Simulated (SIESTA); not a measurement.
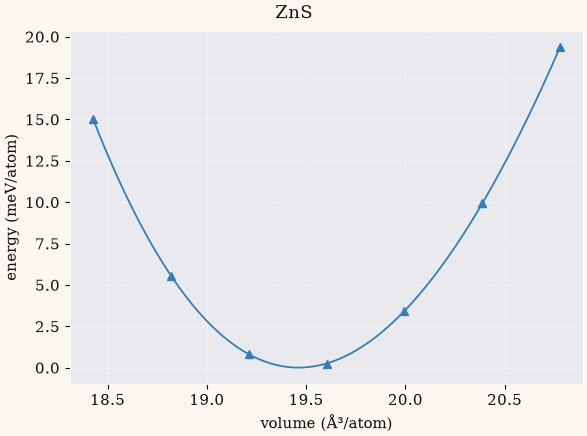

The plot gives the computed energy against volume for ZnS, space group P6_3mc (No. 186).

The given structure:
```cif
data_structure
_symmetry_space_group_name_H-M 'P 1'
_symmetry_Int_Tables_number 1
_cell_length_a 3.8110
_cell_length_b 3.8110
_cell_length_c 6.2340
_cell_angle_alpha 90.000
_cell_angle_beta 90.000
_cell_angle_gamma 120.000
_cell_volume 78.41
loop_
_atom_site_label
_atom_site_type_symbol
_atom_site_fract_x
_atom_site_fract_y
_atom_site_fract_z
_atom_site_occupancy
Zn1 Zn 0.66667 0.33333 0.50000 1
Zn2 Zn 0.33333 0.66667 0.00000 1
S1 S 0.66667 0.33333 0.88500 1
S2 S 0.33333 0.66667 0.38500 1
```

Calculation (SIESTA 5.4.2): DFT in numerical atomic orbitals with pseudopotentials, no spin polarisation; energies at scaled volumes of the given cell, shape and fractions fixed, counted from the fit's minimum, third-order Birch-Murnaghan fit. Level: PBEsol.

- k mesh: 8×8×5
- occupations: Fermi–Dirac
- smearing width: 0.05 eV
- potentials: PseudoDojo 0.4 standard, converted to PSML, two zetas on semicore shells
- program settings: basis DZP, mesh cutoff 800 Ry

This calculation gives: equilibrium volume 19.46 Å³/atom and bulk modulus 78.8 GPa.

Now the level changes from PBEsol to LDA. What happens?

The equilibrium volume falls from 19.46 to 18.83 Å³/atom (−3.2 %) and the bulk modulus rises from 78.8 to 84.8 GPa (+7.6 %).

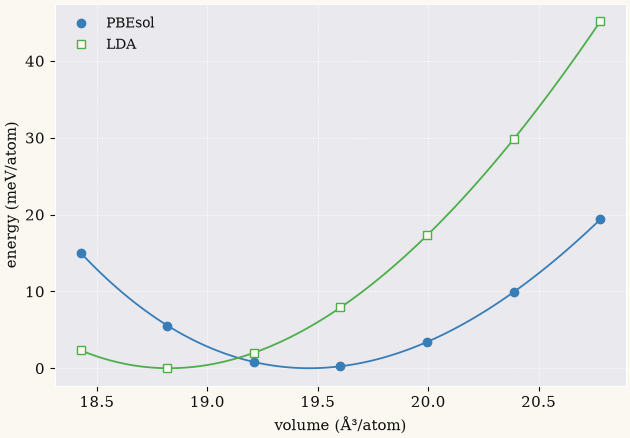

The two results together.

For both, limits of the calculation: mulliken charges of long orbitals; short basis over semicore shells; valence orbitals made in semicore potential; the atomic fractions, and in a volume scan the shape, are frozen while scaling, which makes layered, chain and framework solids too stiff.

V0 and the bulk modulus come from third-order Birch–Murnaghan fits.

Wall times with 4 atoms in the input: PBEsol single point (7 runs), 26 to 29 s each; LDA single point (7 runs), 29 to 33 s each; PBEsol equation of state, 3.2 min; LDA equation of state, 3.6 min. They ran on one thread of Arm Neoverse V2 or Intel Xeon 6975P-C (Granite Rapids). Each time covers all that its run computed. The hosts were shared with other jobs.
